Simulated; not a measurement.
Cell and atoms:

```cif
data_structure
_symmetry_space_group_name_H-M 'R 3 m :H'
_symmetry_Int_Tables_number 160
_cell_length_a 4.0148
_cell_length_b 4.0148
_cell_length_c 19.7546
_cell_angle_alpha 90.000
_cell_angle_beta 90.000
_cell_angle_gamma 120.000
_cell_volume 275.76
loop_
_atom_site_label
_atom_site_type_symbol
_atom_site_symmetry_multiplicity
_atom_site_Wyckoff_symbol
_atom_site_fract_x
_atom_site_fract_y
_atom_site_fract_z
_atom_site_occupancy
In1 In 3 a 0.33333 0.66667 0.16609 1
Ga1 Ga 3 a 0.66667 0.33333 0.33311 1
P1 P 3 a 0.66667 0.33333 0.21401 1
P2 P 3 a 0.33333 0.66667 0.03679 1
```

Question: Summarise the structure in words.

Answer: The stoichiometry is InGaP₂. Space group: R3m (No. 160). Lattice: rhombohedral (trigonal R). Cell content 3 In, 3 Ga, 6 P; Z = 3. The polyhedra are GaP4 tetrahedra and InP4 tetrahedra; they share corners. Each In atom has four P in a tetrahedral arrangement at 2.50 to 2.55 Å around it. Around each Ga lie four P in a tetrahedral arrangement at 2.35 to 2.43 Å. P takes two kinds of site: 3a with three In and one Ga in a distorted tetrahedral arrangement (2.50 Å to In, 2.35 Å to Ga); 3a with three Ga and one In in a tetrahedral arrangement (2.43 Å to Ga, 2.55 Å to In). The bonds build a three-dimensional framework.

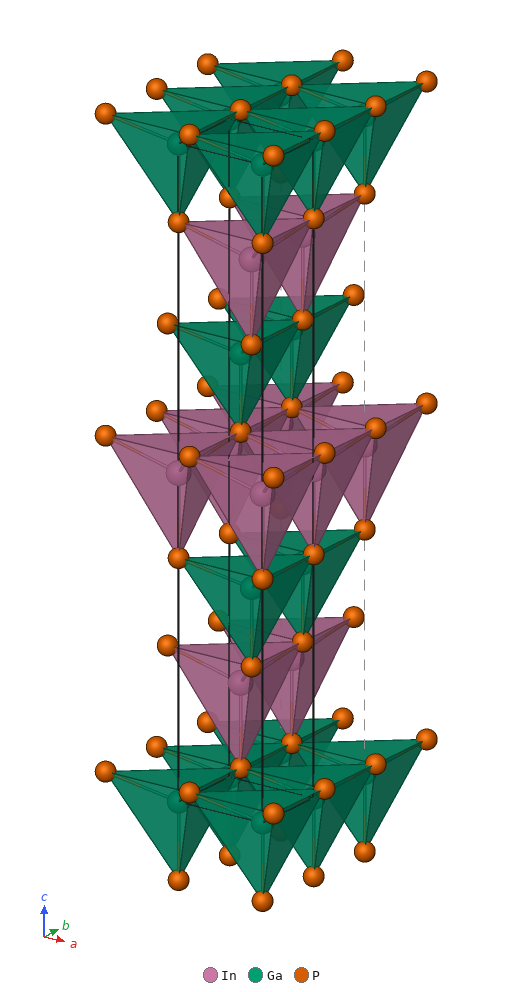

Polyhedral drawing of the structure, looking slightly off an axis. The conventional unit cell (solid box) is repeated to 1×2×1 cells. A few atoms beyond the faces are included. Colours: indium pink, gallium teal, phosphorus orange.

Source of the structure: a structure listed in the Materials Project. Earlier steps of the study may have refined or changed the cell and positions. An electronic-structure calculation with the program was run on it.

Cost: the HSE06 single point behind this (4 atoms in its input) took 3.2 min on 4 threads of Arm Neoverse V1, with a peak memory of 4 GiB. Command: `dft run input.yaml --threads 4 --pin off --max-ram 4608MiB --backend cpu --events-out ev --progress --plain --runs-dir out`. The host was shared with other jobs. The program was a development build.
